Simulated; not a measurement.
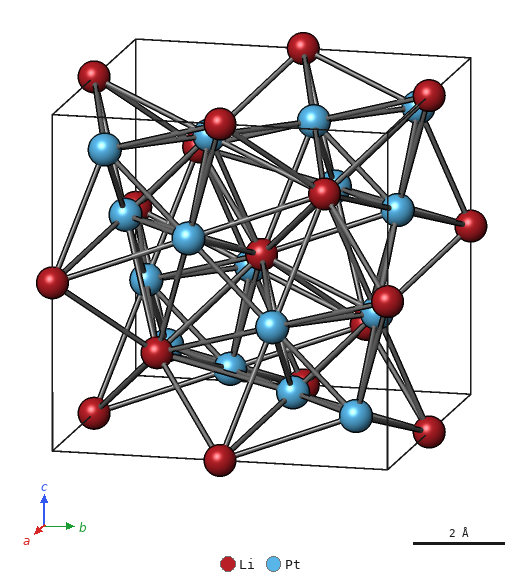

Reference structure: a symmetric starting cell of LiPt2. A ball-and-stick model of the conventional cell (4 times the calculation's cell), seen slightly off an axis. Lengths and directions refer to the drawn axes.

Theory: DFT PBEsol, scalar-relativistic, plane waves, PAW. Set-up: plane-wave cutoff 420 eV; k-point mesh 9 × 9 × 8; occupations gaussian; smearing width 0.1 eV; no spin polarisation.

Now this is done to it. The cell is strained by −4.5 % along [1 1 −1] and +1.5 % across it (volume −1.8 %) and the Li atoms are displaced by 0.05 Å relative to the cell. No relaxation follows. The starting cell wasn't computed here and needn't be at equilibrium, so the pressure needn't be due to the change alone.

> Predict the response.

The pressure is −9.9 GPa (not all of it need come from the change, since the unchanged cell can be under pressure at this level too). The principal stresses (compression positive) are −4.0 GPa along [1 1 −1] and −12.9 GPa across it. The largest forces, 0.12 eV/Å, act on 2 Li atoms of the calculation's cell. The forces point straight back along the displacements (cosine −1.00). Among the bonded contacts that change: Li–Li 3.291 → 3.042 to 3.350 Å, Pt–Pt 2.687 → 2.620 to 2.726 Å, Li–Pt 3.151 → 3.097 to 3.199 Å. The space group (tolerance 0.01 Å) goes from Fd-3m (No. 227) to R-3m (No. 166).

Drawn alike, the variant:

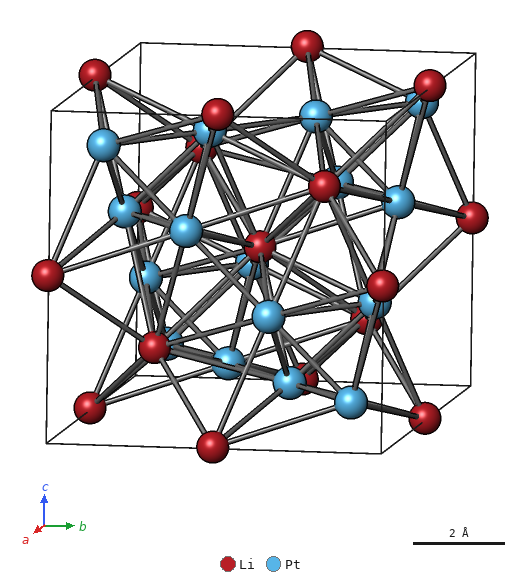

The PBEsol single point behind this (6 atoms in its input) took 43 s of wall time on one thread (processor not recorded). The program was a development build.
